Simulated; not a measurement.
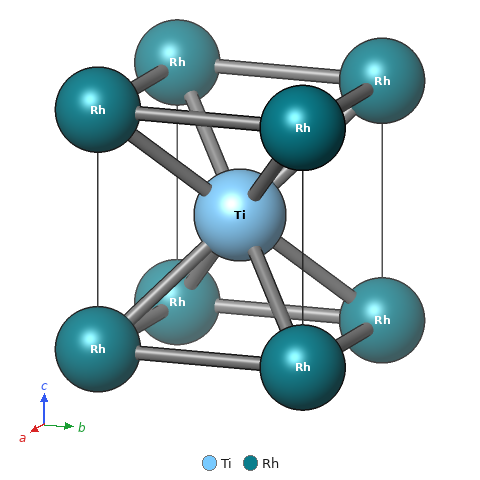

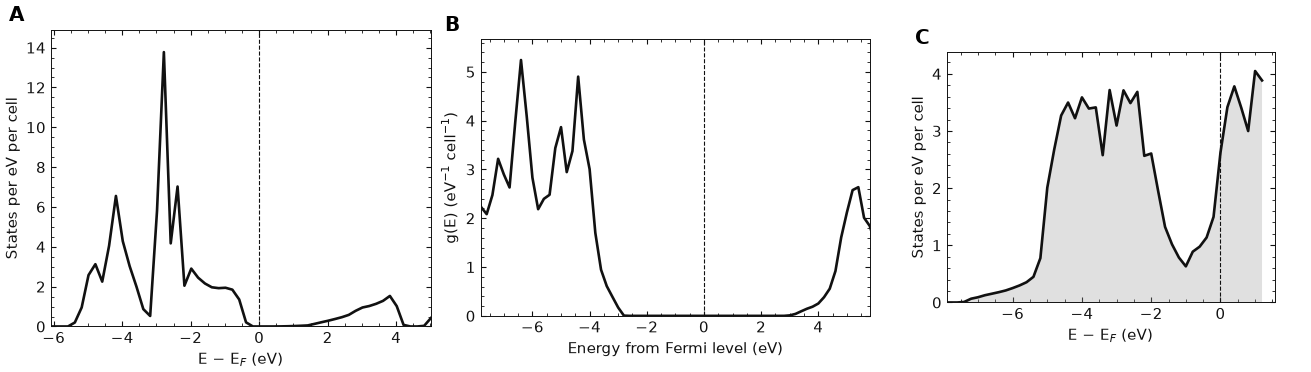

The first picture shows a structure, the second three computed total densities of states of different materials (energies from the Fermi level, put mid-gap where there is a gap). The structure was calculated with DFT, PBEsol, PAW with the program's default frozen-core files, scalar-relativistic, no spin polarisation.

### Which plot belongs to the structure shown?

C. The structure is TiRh, space group P4/mmm (No. 123), 2 atoms in the cell, and the calculation gives a metal. The others: A is AgBr, space group Fm-3m, 2 atoms in the cell (PBE, gap 0.7 eV); B is SiO₂, space group P4_2/mnm (No. 136), 6 atoms in the cell (PBE, gap 5.6 eV).

Time and hardware: 3 timed runs behind this needed 10 to 26 s of wall time each, on 1 to 2 threads of Intel Xeon 6975P-C (Granite Rapids) or Intel Xeon Platinum 8488C (Sapphire Rapids). Shared hosts; development build.
